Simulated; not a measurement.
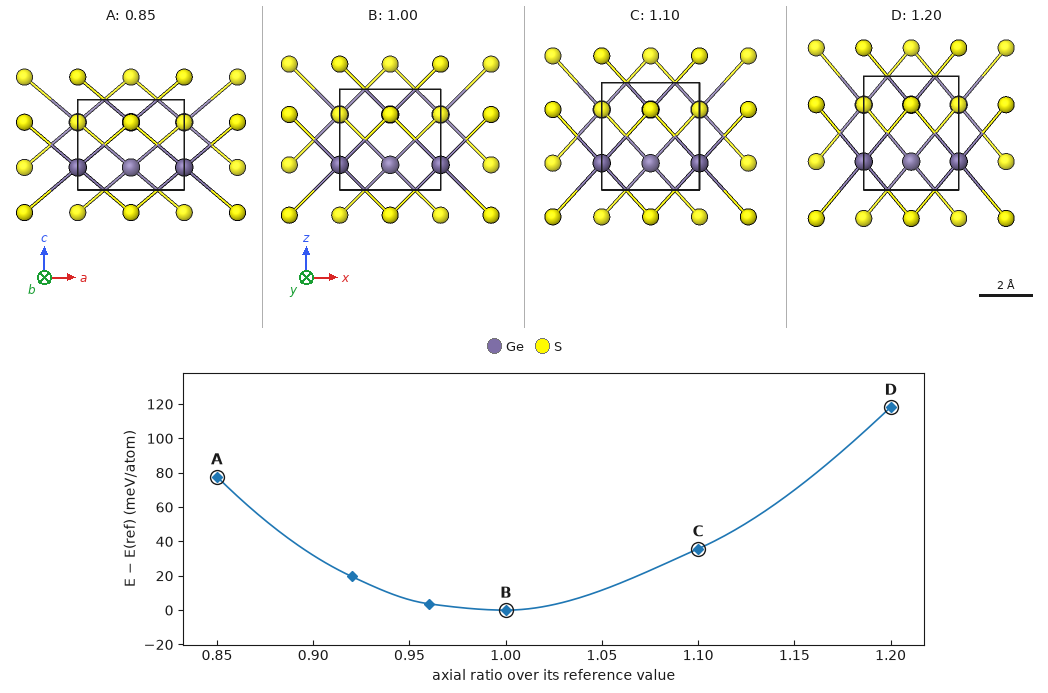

A scan of crystalline GeS (Cmcm): the ratio of the cell's length along z to its lengths across, counted as 1 for the reference, is changed at fixed volume (a c/a path), with the atoms kept at their fractional coordinates. x, y and z are the Cartesian axes of the input. The lettered frames are marked on the plot. Style: ball-and-stick. Shown: the conventional cell (2 times the calculation's cell), repeated 1 × 1 × 1 with one cell outlined, along the b axis. Lengths and directions refer to the drawn axes.

Computed with an electronic-structure code, DFT LDA, scalar-relativistic, plane waves, PAW. (plane-wave cutoff 420 eV; k-point mesh 10 × 10 × 10; occupations gaussian; smearing width 0.05 eV; no spin polarisation). Energies (free energies at the smearing named) are counted from the cell as listed in its source, which wasn't relaxed.

Q: Describe the profile.

A: The lowest computed point lies at the relative ratio 1.00 (0.0 meV/atom). At the ends of the scan the energy is 77.6 meV/atom (0.85) and 118.1 meV/atom (1.20). The unrelaxed reference is under a pressure of −3.4 GPa. The distortion keeps the space group Cmcm. At the relative ratio 1.20 the cell of the drawing goes a 3.868 → 3.640 Å, b 11.058 → 10.406 Å, c 3.862 → 4.361 Å. The band gap on the mesh, 0.57 eV in the reference, closes at 0.85, 0.92.

Timing: 6 of the runs behind this (LDA single point; inputs of 4 atoms) took 15 to 19 s of wall time each (median 16 s), on one thread (processor not recorded). The program was a development build.
